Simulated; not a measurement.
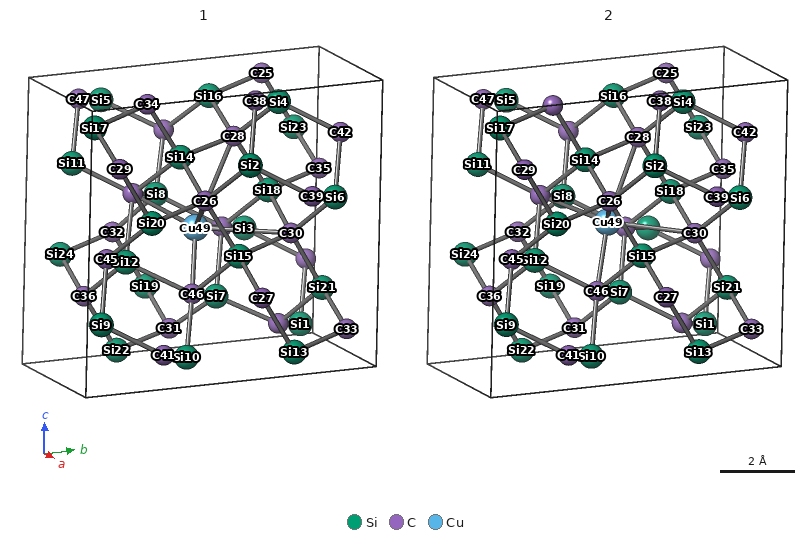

Two geometries of a defect cell of composition CuSi24C24, drawn at one scale. One is the start of a relaxation, the other its converged end. Style: ball-and-stick. Shown: the cell of the calculation (origin shifted), slightly off an axis.

These are results of an electronic-structure code, DFT PBE, scalar-relativistic, plane waves, PAW, not measurements. Settings: plane-wave cutoff 420 eV; k-point mesh 2 × 2 × 2; occupations gaussian; smearing width 0.01 eV; mesh shifted by (0.5, 0.5, 0.5); collinear spin; atoms relaxed in a fixed cell; force threshold 0.025 eV/Å; at most 45 steps.

Question: Which one is relaxed?

Answer: Structure 1 is the relaxed one. Case: Cu interstitial, charge +0, atoms relaxed at the host's cell. Over 5 geometry steps the energy falls by 1.463 eV per cell of the calculation. The largest force component goes from 3 to 0.016 eV/Å. The atom that moves furthest is the Cu atom (0.30 Å along [−1 −1 −1]). Largest moves by element: Cu 0.30 Å, Si 0.13 Å, C 0.08 Å. The lattice vectors keep their values. Near-neighbour distances that change, for instance: Cu–Si 2.076 → 2.328 Å, C–Cu 2.458 → 2.706 Å, C–Si 1.893 → 2.007 Å, C–Si 1.907 → 1.979 Å. Bond angles that change, for instance: C–Cu–C 102.9° → 112.2°, Si–C–Cu 64.6° → 72.7°, C–Si–C 109.4° → 116.1°. The program noted that the starting moments weren't kept. Cost: 55 s on 4 threads of Intel(R) Xeon(R) 6975P-C (Granite Rapids), with other jobs on the host, peak memory 1.8 GiB.

Limits of the set-up: the k-point mesh is coarse for a cell with partly filled bands; the periodic images lie only 8.0 Å apart, so the values are limited by the cell's size.
